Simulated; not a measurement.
**Geometry relaxation, with input and output: MnPt3 (part 3 of 3)**

MnPt3 (slab, 8 atoms in the cell); DFT PBE, scalar-relativistic, plane waves, PAW, spin-polarised; cutoff 420 eV, 7×7×1 k-mesh, Gaussian smearing of 0.1 eV, collinear spins. The structure derives from an entry of the Crystallography Open Database. The input holds or restrains some coordinates. It belongs to a series of runs on one base structure; here: clean slab, lower half held.

Geometry of the input (Å; fractional positions):
```
3.9266  0.0000  0.0000
0.0000  3.9266  0.0000
0.0000  0.0000  22.8899
Pt 0.0000  0.5000  0.3713
Pt 0.5000  0.0000  0.3713
Mn 0.0000  0.0000  0.4571
Pt 0.5000  0.5000  0.4571
Pt 0.0000  0.5000  0.5429
Pt 0.5000  0.0000  0.5429
Mn 0.0000  0.0000  0.6287
Pt 0.5000  0.5000  0.6287
```

Output, continued
```
  k-point 0 ↑: bands = ["-94.6711", "-94.5822", "-94.5610", "-93.8983", "-93.8765", "-93.7882", "-77.5092", "-77.2484", "-49.0408", "-48.9660", "-48.9660", "-48.8338", "-48.8338", "-48.7906", "-48.7604", "-48.7050", "-48.7050", "-48.2813", "-48.2813", "-48.0812", "-48.0812", "-48.0632", "-48.0632", "-48.0475", "-48.0073", "-47.9698", "-46.3228", "-46.2042", "-46.2042", "-45.9985", "-45.9985", "-45.9604", "-5.1224", "-3.4419", "-2.5204", "-2.0809", "-1.9266", "-1.8926", "-1.8745", "-1.7518", "-1.7518", "-1.1780", "-1.0932", "-0.7527", "-0.4921", "-0.4921", "-0.0393", "0.4062", "0.8354", "0.8354", "1.2099", "1.2099", "1.4510", "1.6399", "1.7015", "1.7015", "1.9670", "2.3175", "2.3739", "2.5059", "2.7262", "2.7262", "2.8241", "3.0947", "3.1091", "3.1091", "3.2459", "3.5144", "3.6139", "3.7405", "3.8036", "3.8374", "3.8374", "3.8589", "4.3441", "4.9726", "5.4127", "6.8244", "6.8244", "8.5166", "9.0351", "9.4620", "9.4620", "9.8151", "10.7593", "11.5326", "11.5773", "12.1401", "12.1401"]
  k-point 1 ↑: bands = ["-94.6710", "-94.5812", "-94.5621", "-93.8972", "-93.8776", "-93.7882", "-77.5092", "-77.2484", "-49.0437", "-48.9572", "-48.9532", "-48.8421", "-48.8321", "-48.7862", "-48.7585", "-48.7158", "-48.7152", "-48.2712", "-48.2707", "-48.0807", "-48.0807", "-48.0746", "-48.0741", "-48.0453", "-48.0091", "-47.9694", "-46.3227", "-46.2051", "-46.2048", "-45.9991", "-45.9989", "-45.9602", "-4.8744", "-3.2253", "-2.3560", "-1.9206", "-1.7876", "-1.7624", "-1.6974", "-1.6699", "-1.6553", "-1.0213", "-0.9703", "-0.6538", "-0.4816", "-0.4607", "0.0049", "0.4981", "0.7827", "0.8086", "1.0197", "1.1325", "1.1665", "1.5117", "1.6606", "1.9409", "2.0107", "2.1385", "2.3400", "2.3877", "2.5606", "2.6441", "2.7863", "2.8763", "2.9687", "3.0181", "3.1240", "3.2081", "3.2725", "3.4847", "3.5358", "3.7042", "3.8098", "3.8797", "4.4421", "4.5464", "5.6313", "6.2736", "7.7615", "7.8439", "8.7309", "9.2347", "9.6670", "10.0493", "10.0704", "10.9300", "11.2637", "12.4611", "12.6266"]
  k-point 2 ↑: bands = ["-94.6708", "-94.5783", "-94.5651", "-93.8942", "-93.8806", "-93.7882", "-77.5092", "-77.2484", "-49.0479", "-48.9351", "-48.9237", "-48.8547", "-48.8259", "-48.7815", "-48.7544", "-48.7440", "-48.7428", "-48.2425", "-48.2409", "-48.1064", "-48.1048", "-48.0795", "-48.0794", "-48.0393", "-48.0142", "-47.9685", "-46.3226", "-46.2071", "-46.2063", "-46.0006", "-46.0000", "-45.9600", "-4.1716", "-2.6369", "-1.9656", "-1.6680", "-1.4515", "-1.4037", "-1.3727", "-1.2974", "-1.1909", "-0.7933", "-0.6509", "-0.4407", "-0.4061", "-0.2322", "0.0259", "0.5026", "0.6856", "0.6958", "0.8124", "0.9515", "0.9839", "1.3503", "1.5764", "1.5950", "1.6835", "1.8859", "2.0752", "2.1711", "2.1792", "2.3766", "2.4340", "2.5575", "2.6144", "2.7028", "2.7773", "2.9712", "3.0478", "3.0868", "3.1702", "3.2636", "3.4686", "3.7174", "3.9006", "3.9805", "5.6713", "5.7599", "7.5585", "7.7415", "9.3588", "9.4608", "9.6718", "9.8504", "10.7153", "11.4463", "11.4603", "12.1281", "12.6184"]
  k-point 9 ↓: bands = ["-94.5373", "-94.4490", "-94.4480", "-93.7808", "-93.7797", "-93.6766", "-73.0438", "-73.0287", "-48.9406", "-48.7716", "-48.7619", "-48.7430", "-48.7349", "-48.6051", "-48.6031", "-48.5810", "-48.5079", "-48.1853", "-48.1703", "-47.9444", "-47.9389", "-47.9388", "-47.9174", "-47.8734", "-47.8715", "-47.8441", "-41.8760", "-41.8592", "-41.8589", "-41.8554", "-41.8551", "-41.8413", "-2.3930", "-2.1499", "-2.1044", "-1.9504", "-1.2445", "-1.0481", "-0.8001", "-0.7356", "-0.0222", "0.0393", "0.4284", "0.4593", "0.5786", "0.7410", "0.8220", "1.0289", "1.0782", "1.2435", "1.4507", "1.6040", "1.7389", "1.8121", "1.8284", "1.9160", "2.0444", "2.2901", "2.7844", "2.8749", "3.0059", "3.2886", "3.4069", "3.5705", "3.8350", "4.2341", "4.8564", "5.0055", "5.0611", "5.5010", "5.5387", "5.5677", "5.6278", "5.7376", "6.0239", "6.0958", "6.2280", "6.3079", "7.0446", "7.4936", "8.2810", "8.3339", "8.6041", "9.3434", "11.1016", "11.1370", "11.4939", "11.9558", "12.5104"]
--- Relaxed structure (4 steps of the walk, 4 accepted, 0 SCFs on fresh bases) ---
  F+E_penalty+E_count = -82934.65337403 eV   max|allowed force component| = 5.911e-3 eV/Å
  atoms:
    - { symbol: Pt, position: [0.0, 0.49999999999999994, 0.3713422457] }
    - { symbol: Pt, position: [0.49999999999999994, 0.0, 0.3713422457] }
    - { symbol: Mn, position: [0.0, 0.0, 0.4571140819] }
    - { symbol: Pt, position: [0.49999999999999994, 0.49999999999999994, 0.4571140819] }
    - { symbol: Pt, position: [1.2274895489937668e-19, 0.49999999999999994, 0.5429942968725239] }
    - { symbol: Pt, position: [0.49999999999999994, -7.357198525480918e-35, 0.5429942968725239] }
    - { symbol: Mn, position: [3.0739870643152414e-19, -3.923839213589823e-34, 0.628929165934468] }
    - { symbol: Pt, position: [0.49999999999999994, 0.49999999999999994, 0.6276217545340902] }
--- Löwdin populations: 8 sites ---
  site symbol       q [e]    m [muB]
     0     Pt     18.0352     0.2000
     1     Pt     18.0352     0.2000
     2     Mn     14.3360     4.0437
     3     Pt     17.9278     0.2071
     4     Pt     17.9872     0.1940
     5     Pt     17.9872     0.1940
     6     Mn     14.3747     4.3349
     7     Pt     18.1957     0.2102
  spilling = 0.008123 (of n_electrons = 138.000000)
```

File populations.tsv
```
# site	symbol	l	j	q_up	q_dn
# orbitals = lowdin
# n_electrons = 138.000000
# spilling = 0.008123
0	Pt	0_5S	-	0.994968	0.994799
0	Pt	0_6S	-	0.515661	0.511717
0	Pt	1_5P	-	2.998298	2.997771
0	Pt	2_5D	-	4.608647	4.413303
1	Pt	0_5S	-	0.994968	0.994799
1	Pt	0_6S	-	0.515661	0.511717
1	Pt	1_5P	-	2.998298	2.997771
1	Pt	2_5D	-	4.608647	4.413303
2	Mn	0_3S	-	0.999592	0.999698
2	Mn	0_4S	-	0.395089	0.357733
2	Mn	1_3P	-	2.999471	2.999267
2	Mn	2_3D	-	4.795730	0.789451
3	Pt	0_5S	-	0.992064	0.991797
3	Pt	0_6S	-	0.487249	0.510023
3	Pt	1_5P	-	2.998647	2.998113
3	Pt	2_5D	-	4.589520	4.360409
4	Pt	0_5S	-	0.992292	0.991962
4	Pt	0_6S	-	0.497825	0.515080
4	Pt	1_5P	-	2.998701	2.998251
4	Pt	2_5D	-	4.601782	4.391300
5	Pt	0_5S	-	0.992292	0.991962
5	Pt	0_6S	-	0.497825	0.515080
5	Pt	1_5P	-	2.998701	2.998251
5	Pt	2_5D	-	4.601782	4.391300
6	Mn	0_3S	-	0.999743	0.999823
6	Mn	0_4S	-	0.472695	0.430431
6	Mn	1_3P	-	2.999288	2.998796
6	Mn	2_3D	-	4.883052	0.590865
7	Pt	0_5S	-	0.994610	0.994223
7	Pt	0_6S	-	0.523003	0.513227
7	Pt	1_5P	-	2.998152	2.997243
7	Pt	2_5D	-	4.687214	4.488063
```

Trajectory as extended XYZ (Å, eV, eV/Å), 4 frames, from step=1 to step=4
```
8
Lattice="3.9266 0.0000 0.0000 0.0000 3.9266 0.0000 0.0000 0.0000 22.8899" Properties=species:S:1:pos:R:3:forces:R:3 step=1 energy=-82934.65096
Pt    0.0000    1.9633    8.5000    0.0000   0.0000   0.4659
Pt    1.9633    0.0000    8.5000    0.0000   0.0000   0.4659
Mn    0.0000    0.0000   10.4633    0.0000   0.0000  -0.4971
Pt    1.9633    1.9633   10.4633    0.0000   0.0000  -0.4472
Pt    0.0000    1.9633   12.4266    0.0000   0.0000   0.0865
Pt    1.9633    0.0000   12.4266    0.0000   0.0000   0.0865
Mn    0.0000    0.0000   14.3899    0.0000   0.0000   0.0213
Pt    1.9633    1.9633   14.3899    0.0000   0.0000  -0.1828
8
Lattice="3.9266 0.0000 0.0000 0.0000 3.9266 0.0000 0.0000 0.0000 22.8899" Properties=species:S:1:pos:R:3:forces:R:3 step=2 energy=-82934.65145
Pt    0.0000    1.9633    8.5000    0.0000   0.0000   0.4670
Pt    1.9633    0.0000    8.5000    0.0000   0.0000   0.4670
Mn    0.0000    0.0000   10.4633    0.0000   0.0000  -0.5028
Pt    1.9633    1.9633   10.4633    0.0000   0.0000  -0.4428
Pt    0.0000    1.9633   12.4291    0.0000   0.0000  -0.0874
Pt    1.9633    0.0000   12.4291    0.0000   0.0000  -0.0874
Mn    0.0000    0.0000   14.3907    0.0000   0.0000   0.0159
Pt    1.9633    1.9633   14.3446    0.0000   0.0000   0.1706
8
Lattice="3.9266 0.0000 0.0000 0.0000 3.9266 0.0000 0.0000 0.0000 22.8899" Properties=species:S:1:pos:R:3:forces:R:3 step=3 energy=-82934.65337
Pt    0.0000    1.9633    8.5000    0.0000   0.0000   0.4667
Pt    1.9633    0.0000    8.5000    0.0000   0.0000   0.4667
Mn    0.0000    0.0000   10.4633    0.0000   0.0000  -0.4927
Pt    1.9633    1.9633   10.4633    0.0000   0.0000  -0.4342
Pt    0.0000    1.9633   12.4291    0.0000   0.0000  -0.0059
Pt    1.9633    0.0000   12.4291    0.0000   0.0000  -0.0059
Mn    0.0000    0.0000   14.3961    0.0000   0.0000   0.0001
Pt    1.9633    1.9633   14.3662    0.0000   0.0000   0.0048
8
Lattice="3.9266 0.0000 0.0000 0.0000 3.9266 0.0000 0.0000 0.0000 22.8899" Properties=species:S:1:pos:R:3:forces:R:3 step=4 energy=-82934.65337
Pt    0.0000    1.9633    8.5000    0.0000   0.0000   0.4667
Pt    1.9633    0.0000    8.5000    0.0000   0.0000   0.4667
Mn    0.0000    0.0000   10.4633    0.0000   0.0000  -0.4927
Pt    1.9633    1.9633   10.4633    0.0000   0.0000  -0.4342
Pt    0.0000    1.9633   12.4291    0.0000   0.0000  -0.0059
Pt    1.9633    0.0000   12.4291    0.0000   0.0000  -0.0059
Mn    0.0000    0.0000   14.3961    0.0000   0.0000   0.0003
Pt    1.9633    1.9633   14.3662    0.0000   0.0000   0.0049
```

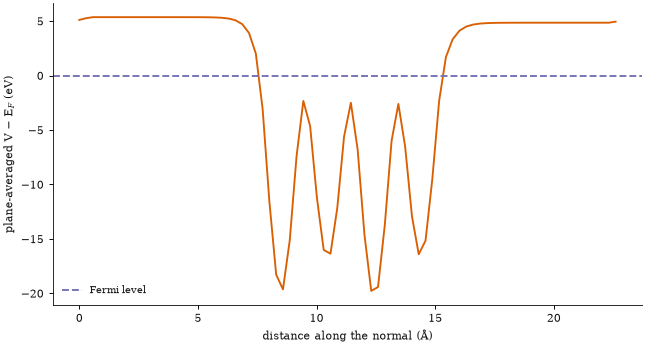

*Plane average of the electrostatic potential energy of an electron across the cell, from the Fermi level.*

The vacuum level lies 4.85 eV above the Fermi level on the upper side and 5.36 eV on the lower.

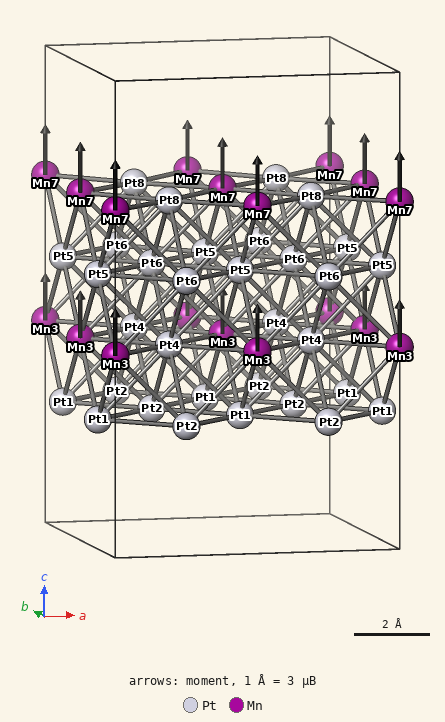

*Magnetic moments of the sites as black arrows (ball-and-stick view of the 2 × 2 repeat of the cell, with the vacuum cut short, seen slightly off an axis; atoms are numbered from 1 in the order of the input); small moments hardly show. The run is collinear, so the axis drawn is arbitrary.*

Site moments: Mn7 (4.13 μB); Mn3 (3.88 μB); Pt4 (0.21 μB); Pt1, Pt2, Pt5, Pt6, Pt8 (0.19 μB). They are counted near the atoms and needn't add up to the moment of the cell.

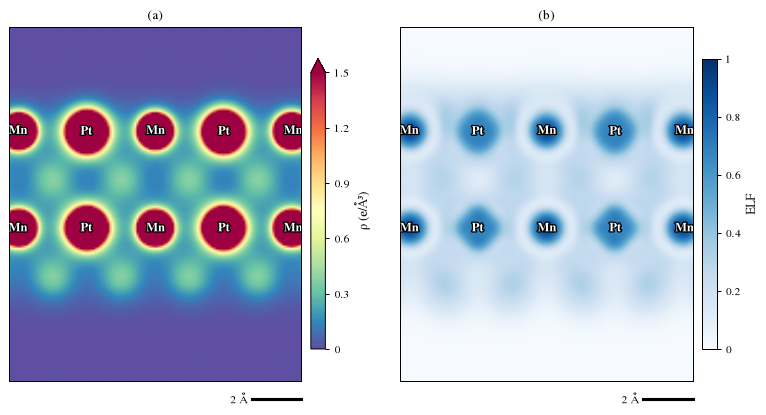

*(a) valence charge density (pseudo); (b) ELF on the (11̄0) plane of the calculation cell, a cut from vacuum to vacuum.*

Atoms in the plane: Mn and Pt. Mn–Pt (2.78 Å): the density is about 0.29 e/Å³ at the midpoint, with its minimum of 0.26 e/Å³ about 1.2 Å from Mn; the ELF is about 0.30 at the midpoint (no localised pair between them). The density dies away to nearly zero in the vacuum. The strong features right at Mn and Pt lie inside the PAW spheres (semicore, d or f shells) and say nothing about bonding. The fields are those of the smooth PAW valence density.

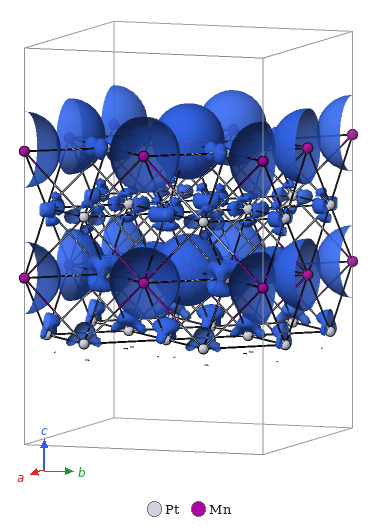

*Isosurface of the magnetisation density (up minus down) at +0.08 e/Å³ (blue), seen slightly off an axis. Sticks mark near contacts.*

The cell of the calculation (8 atoms) carries 9.6 μB net.

Key numbers

| quantity | value |
| --- | --- |
| outcome | converged under the restraints of the input |
| electrons treated | 138 |
| free energy | −82934.6534 eV |
| work function, top face | 4.85 eV |
| work function, bottom face | 5.36 eV |
| Fermi energy | 3.834 eV |
| gap on the k-point mesh | none (metallic) |
| net moment of the cell | 9.57 μB |
| integrated absolute moment | 9.79 μB |
| final volume | 352.93 Å³ |
| work function (upper face) | 4.85 eV |
| largest force (length of the vector) at the end, held atoms and coordinates included | 0.493 eV/Å |
| wall time | 98 s (CPU time 3.2 min) |
| peak memory | 1.1 GiB |

Notes

The electronic state found may not be the lowest one. Warnings of the run: another magnetic order may lie lower; the exchange-correlation potential is rough where the density is thin. Spin–orbit coupling is left out, which matters for Pt.
